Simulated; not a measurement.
## Single-point calculation, with input and output: Sn4Pt (part 2 of 2)

The same run, continued: Sn4Pt (slab, 20 atoms in the cell); DFT PBE, scalar-relativistic, plane waves, PAW, no spin polarisation; cutoff 420 eV, 6×6×1 k-mesh, Gaussian smearing of 0.1 eV. The structure derives from an entry of the Crystallography Open Database.

Geometry of the input (Å; fractional positions):
```
6.5146  0.0000  0.0000
0.0000  6.5457  0.0000
0.0000  0.0000  23.7159
Sn 0.6663  0.3333  0.3162
Sn 0.3337  0.6667  0.3162
Sn 0.8337  0.8333  0.3162
Sn 0.1663  0.1667  0.3162
Pt 0.0000  0.5000  0.3775
Pt 0.5000  0.0000  0.3775
Sn 0.8337  0.1667  0.4388
Sn 0.1663  0.8333  0.4388
Sn 0.6663  0.6667  0.4388
Sn 0.3337  0.3333  0.4388
Sn 0.6663  0.8333  0.5612
Sn 0.3337  0.1667  0.5612
Sn 0.8337  0.3333  0.5612
Sn 0.1663  0.6667  0.5612
Pt 0.0000  0.0000  0.6225
Pt 0.5000  0.5000  0.6225
Sn 0.8337  0.6667  0.6838
Sn 0.1663  0.3333  0.6838
Sn 0.6663  0.1667  0.6838
Sn 0.3337  0.8333  0.6838
```

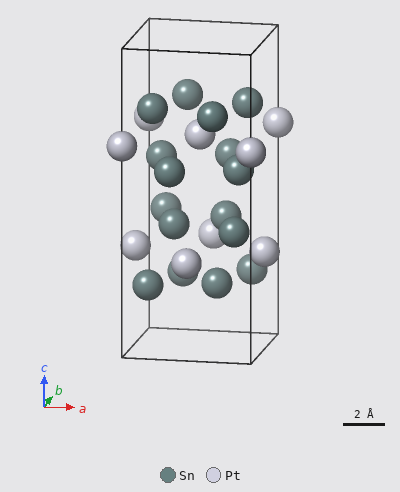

**Figure 1.** The input geometry (spheres-only view of the cell of the calculation, with the vacuum cut short, seen slightly off an axis).

The program's output, continued:
```
  k-point 0: bands = ["-94.5915", "-94.5915", "-94.5915", "-94.5915", "-48.8744", "-48.8744", "-48.8742", "-48.8742", "-48.8700", "-48.8700", "-48.8698", "-48.8698", "-48.7389", "-48.7389", "-48.7388", "-48.7388", "-17.6248", "-17.6004", "-17.5801", "-17.5798", "-17.5791", "-17.5708", "-17.5527", "-17.5463", "-17.5389", "-17.5377", "-17.5267", "-17.5245", "-17.5221", "-17.5218", "-17.5078", "-17.5053", "-17.5024", "-17.4938", "-17.4928", "-17.4926", "-17.4918", "-17.4911", "-17.4851", "-17.4826",
      "-17.4778", "-17.4770", "-17.4745", "-17.4697", "-17.4657", "-17.4643", "-17.4641", "-17.4630", "-17.4579", "-17.4564", "-17.4503", "-17.4353", "-17.4324", "-17.4316", "-17.4277", "-17.4275", "-17.4265", "-17.4198", "-17.4191", "-17.4140", "-17.4102", "-17.4102", "-17.4049", "-17.4048", "-17.4039", "-17.3990", "-17.3970", "-17.3922", "-17.3921", "-17.3913", "-17.3904", "-17.3866", "-17.3841", "-17.3803", "-17.3775", "-17.3773", "-17.3703", "-17.3702", "-17.3671", "-17.3663",
      "-17.3635", "-17.3632", "-17.3627", "-17.3592", "-17.3475", "-17.3468", "-17.3376", "-17.3356", "-17.3344", "-17.3333", "-17.3090", "-17.3088", "-17.3087", "-17.3075", "-17.3006", "-17.3005", "-6.9680", "-6.5330", "-4.8406", "-3.7439", "-3.7373", "-3.7167", "-3.4787", "-3.3882", "-3.1532", "-3.0975", "-2.6643", "-2.5509", "-2.5319", "-2.4413", "-1.9737", "-1.9152", "-1.4376", "-1.4373", "-0.7239", "-0.5079", "-0.4940", "-0.1367", "-0.1248", "-0.0159",
      "-0.0140", "0.2926", "0.3932", "0.4027", "0.5288", "0.5326", "0.8055", "0.8794", "0.9219", "1.0040", "1.1060", "1.1656", "1.3608", "1.4897", "1.4993", "1.7321", "1.7658", "1.8167", "1.8641", "2.0107", "2.0111", "2.6744", "2.7721", "2.9223", "3.0163", "3.2375", "3.2508", "3.3520", "3.6673", "4.0367", "4.2589", "4.5855", "4.6205", "4.8964", "4.9027", "5.2615", "5.3042", "5.3155", "5.6257", "5.7516",
      "6.0651", "6.3527", "7.1155", "7.1253", "7.1320", "7.6965", "7.8833", "7.8982", "8.2807", "8.5852", "8.7882", "8.8668", "9.0467", "9.0810", "9.1515", "9.1854", "9.2007", "9.2017"]
  k-point 1: bands = ["-94.5915", "-94.5915", "-94.5915", "-94.5915", "-48.8744", "-48.8744", "-48.8742", "-48.8742", "-48.8700", "-48.8700", "-48.8698", "-48.8698", "-48.7389", "-48.7389", "-48.7388", "-48.7388", "-17.6231", "-17.6005", "-17.5902", "-17.5874", "-17.5714", "-17.5707", "-17.5549", "-17.5474", "-17.5348", "-17.5276", "-17.5272", "-17.5272", "-17.5225", "-17.5177", "-17.5064", "-17.5060", "-17.5054", "-17.4998", "-17.4945", "-17.4932", "-17.4918", "-17.4905", "-17.4879", "-17.4835",
      "-17.4771", "-17.4761", "-17.4728", "-17.4703", "-17.4670", "-17.4663", "-17.4640", "-17.4561", "-17.4558", "-17.4550", "-17.4490", "-17.4345", "-17.4319", "-17.4306", "-17.4269", "-17.4267", "-17.4249", "-17.4213", "-17.4196", "-17.4186", "-17.4147", "-17.4132", "-17.4085", "-17.4055", "-17.3955", "-17.3944", "-17.3924", "-17.3919", "-17.3910", "-17.3910", "-17.3896", "-17.3875", "-17.3873", "-17.3775", "-17.3756", "-17.3750", "-17.3720", "-17.3711", "-17.3692", "-17.3650",
      "-17.3649", "-17.3616", "-17.3609", "-17.3592", "-17.3525", "-17.3499", "-17.3404", "-17.3385", "-17.3347", "-17.3324", "-17.3167", "-17.3162", "-17.3067", "-17.3065", "-17.2923", "-17.2921", "-6.8618", "-6.4244", "-4.7578", "-4.4649", "-4.0368", "-3.7180", "-3.6132", "-3.0973", "-3.0646", "-3.0450", "-2.7273", "-2.6508", "-2.4803", "-2.3481", "-2.1733", "-1.8750", "-1.0405", "-0.9841", "-0.6488", "-0.3918", "-0.2203", "-0.1640", "-0.1314", "-0.0839",
      "0.0176", "0.1677", "0.2256", "0.3423", "0.5171", "0.5586", "0.6946", "0.7144", "0.8475", "0.8758", "0.9326", "1.0010", "1.1197", "1.2814", "1.4863", "1.5807", "1.5865", "1.8234", "1.9684", "2.4661", "2.5354", "2.6267", "2.8940", "2.9786", "3.0754", "3.3164", "3.5904", "3.8594", "3.8957", "3.9789", "4.0831", "4.4032", "4.4241", "4.6934", "5.1818", "5.3843", "5.7330", "5.8029", "5.9759", "6.1060",
      "6.1322", "6.8428", "6.8495", "6.9893", "7.2616", "7.3138", "7.5615", "7.6441", "7.7828", "8.0535", "8.4117", "8.6478", "8.6619", "8.6668", "9.0411", "9.1165", "9.1389", "9.1828"]
  k-point 2: bands = ["-94.5915", "-94.5915", "-94.5915", "-94.5915", "-48.8744", "-48.8744", "-48.8743", "-48.8743", "-48.8700", "-48.8700", "-48.8698", "-48.8698", "-48.7389", "-48.7389", "-48.7388", "-48.7388", "-17.6185", "-17.6016", "-17.6011", "-17.5965", "-17.5679", "-17.5662", "-17.5613", "-17.5513", "-17.5305", "-17.5265", "-17.5264", "-17.5169", "-17.5168", "-17.5140", "-17.5098", "-17.5085", "-17.5072", "-17.4980", "-17.4974", "-17.4960", "-17.4959", "-17.4900", "-17.4880", "-17.4879",
      "-17.4798", "-17.4727", "-17.4712", "-17.4690", "-17.4678", "-17.4673", "-17.4648", "-17.4521", "-17.4506", "-17.4502", "-17.4501", "-17.4466", "-17.4400", "-17.4315", "-17.4290", "-17.4287", "-17.4192", "-17.4165", "-17.4138", "-17.4136", "-17.4100", "-17.4086", "-17.4019", "-17.4015", "-17.4011", "-17.3977", "-17.3942", "-17.3911", "-17.3909", "-17.3884", "-17.3840", "-17.3828", "-17.3798", "-17.3778", "-17.3757", "-17.3752", "-17.3747", "-17.3738", "-17.3706", "-17.3698",
      "-17.3677", "-17.3657", "-17.3614", "-17.3571", "-17.3563", "-17.3552", "-17.3481", "-17.3469", "-17.3316", "-17.3302", "-17.3231", "-17.3231", "-17.2995", "-17.2992", "-17.2874", "-17.2874", "-6.5450", "-6.1010", "-5.3155", "-4.8590", "-4.5127", "-3.6014", "-3.5862", "-3.3703", "-3.1318", "-2.8968", "-2.6334", "-2.4928", "-2.4780", "-2.3618", "-2.3112", "-1.8065", "-0.8879", "-0.5922", "-0.5709", "-0.4750", "-0.2907", "-0.1194", "-0.0133", "0.0351",
      "0.1389", "0.2011", "0.3559", "0.4133", "0.5311", "0.5439", "0.6130", "0.6277", "0.6442", "0.6981", "0.7909", "0.8544", "1.0763", "1.4017", "1.4167", "1.5345", "1.6270", "1.9359", "2.2078", "2.3021", "2.3668", "2.5400", "2.9730", "3.0166", "3.0184", "3.6734", "3.7980", "3.8065", "4.2231", "4.3315", "4.4570", "4.7406", "4.9510", "5.3067", "5.4258", "5.5601", "6.1035", "6.1334", "6.2493", "6.2722",
      "6.4133", "6.4655", "6.5555", "7.0085", "7.1648", "7.3877", "7.5682", "7.6113", "7.6293", "7.9595", "8.1211", "8.1385", "8.2611", "8.4193", "8.5424", "8.6396", "8.7692", "8.7749"]
  k-point 15: bands = ["-94.5915", "-94.5915", "-94.5915", "-94.5915", "-48.8743", "-48.8743", "-48.8743", "-48.8743", "-48.8699", "-48.8699", "-48.8699", "-48.8699", "-48.7388", "-48.7388", "-48.7388", "-48.7388", "-17.6021", "-17.6021", "-17.6021", "-17.6021", "-17.5560", "-17.5560", "-17.5560", "-17.5560", "-17.5379", "-17.5379", "-17.5379", "-17.5379", "-17.5213", "-17.5213", "-17.5213", "-17.5213", "-17.5006", "-17.5006", "-17.5006", "-17.5006", "-17.4840", "-17.4840", "-17.4840", "-17.4840",
      "-17.4739", "-17.4739", "-17.4739", "-17.4739", "-17.4576", "-17.4576", "-17.4576", "-17.4576", "-17.4423", "-17.4423", "-17.4423", "-17.4423", "-17.4377", "-17.4377", "-17.4377", "-17.4377", "-17.4281", "-17.4281", "-17.4281", "-17.4281", "-17.4075", "-17.4075", "-17.4075", "-17.4075", "-17.3923", "-17.3923", "-17.3923", "-17.3923", "-17.3812", "-17.3812", "-17.3812", "-17.3812", "-17.3746", "-17.3746", "-17.3746", "-17.3746", "-17.3684", "-17.3684", "-17.3684", "-17.3684",
      "-17.3608", "-17.3608", "-17.3608", "-17.3608", "-17.3486", "-17.3486", "-17.3486", "-17.3486", "-17.3436", "-17.3436", "-17.3436", "-17.3436", "-17.2802", "-17.2802", "-17.2802", "-17.2802", "-5.1372", "-5.1372", "-5.1372", "-5.1372", "-4.6236", "-4.6236", "-4.6236", "-4.6236", "-3.5817", "-3.5817", "-3.5817", "-3.5817", "-2.0382", "-2.0382", "-2.0382", "-2.0382", "-0.1118", "-0.1118", "-0.1118", "-0.1118", "0.0090", "0.0090", "0.0090", "0.0090",
      "0.0731", "0.0731", "0.0731", "0.0731", "0.6086", "0.6086", "0.6086", "0.6086", "1.1514", "1.1514", "1.1514", "1.1514", "1.9446", "1.9446", "1.9446", "1.9446", "2.4936", "2.4936", "2.4936", "2.4936", "3.3090", "3.3090", "3.3090", "3.3090", "3.6459", "3.6459", "3.6459", "3.6459", "4.6120", "4.6120", "4.6120", "4.6120", "4.9470", "4.9470", "4.9470", "4.9470", "5.5347", "5.5347", "5.5347", "5.5347",
      "6.5211", "6.5211", "6.5211", "6.5211", "6.8556", "6.8556", "6.8556", "6.8556", "7.5191", "7.5191", "7.5191", "7.5191", "7.7487", "7.7487", "7.7487", "7.7487", "8.7090", "8.7090"]
```

Results in brief:

| quantity | value |
| --- | --- |
| outcome | converged |
| electrons treated | 296 |
| free energy | −146483.0534 eV |
| work function, top face | 4.09 eV |
| work function, bottom face | 4.09 eV |
| Fermi energy | 3.926 eV |
| gap on the k-point mesh | none (metallic) |
| work function (upper face) | 4.09 eV |
| largest force (length of the vector) | 0.418 eV/Å |
| hardware | 2 threads of Intel Xeon @ 2.70GHz, 189 GiB of memory available, shared host |
| wall time | 3.7 min (CPU time 7.3 min) |
| peak memory | 3.2 GiB |

Notes:

Spin–orbit coupling is left out, which matters for Pt.
